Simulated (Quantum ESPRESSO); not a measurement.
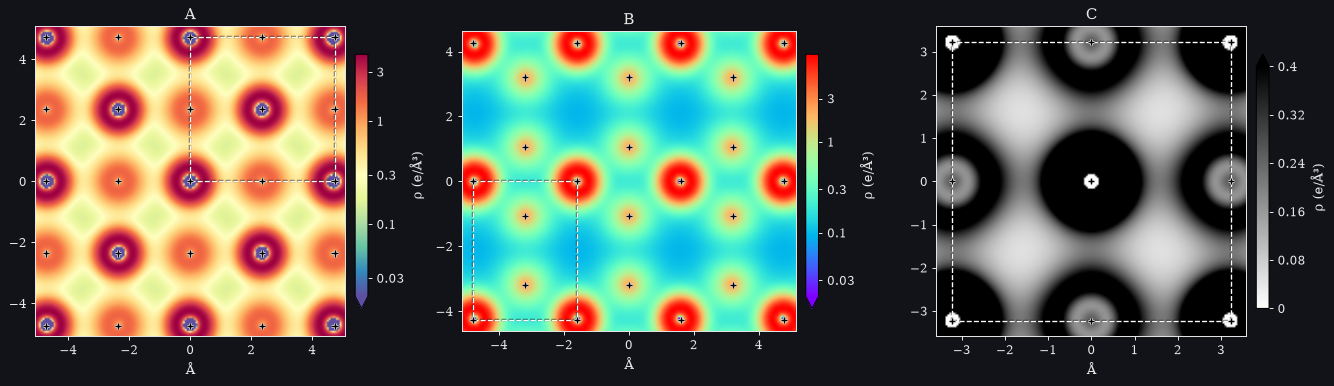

The valence charge density (pseudo) of 3 systems, each on a plane through atoms (crosses mark nuclei in the plane).

Theory: Kohn-Sham DFT of a periodic cell, PBE, SSSP 1.3 efficiency PBE (Quantum ESPRESSO 7.5).

System 1: BiTe, the (010) plane of the conventional cell. Space group Fm-3m.

```
Bi Te
1.0
     6.47000    0.00000    0.00000
     0.00000    6.47000    0.00000
     0.00000    0.00000    6.47000
Bi Te
4 4
Direct
  0.00000 0.00000 0.00000
  0.50000 0.50000 0.00000
  0.50000 0.00000 0.50000
  0.00000 0.50000 0.50000
  0.50000 0.00000 0.00000
  0.00000 0.50000 0.00000
  0.00000 0.00000 0.50000
  0.50000 0.50000 0.50000
```

System 2: TiH₂, the (010) plane of the conventional cell. Space group I4/mmm.

```
Ti H
1.0
     3.19300    0.00000    0.00000
     0.00000    3.19300    0.00000
     0.00000    0.00000    4.26700
Ti H
2 4
Direct
  0.00000 0.00000 0.00000
  0.50000 0.50000 0.50000
  0.50000 0.00000 0.25000
  0.00000 0.50000 0.75000
  0.00000 0.50000 0.25000
  0.50000 0.00000 0.75000
```

System 3: ZrC, the (001) plane of the conventional cell. Space group Fm-3m; computed pressure about −3 GPa in this cell.

### Match each panel to its system.

Panel A is system 3, ZrC: the plane holds Zr and C. Zr–C (2.37 Å): the density is about 0.44 e/Å³ at the midpoint. Panel B is system 2, TiH₂: the plane holds Ti and H. Ti–H (1.92 Å): ρ at the midpoint is about 0.46 e/Å³. Panel C is system 1, BiTe: the plane holds Bi and Te. Bi–Te (3.23 Å): ρ is about 0.21 e/Å³ halfway.

Timing: 3 timed runs behind this (PBE single point; inputs of 2 to 3 atoms) needed 16 to 29 s of wall time each, on one thread of Arm Neoverse V2 or Intel Xeon 6975P-C (Granite Rapids). The hosts were shared with other jobs, which can slow a run.
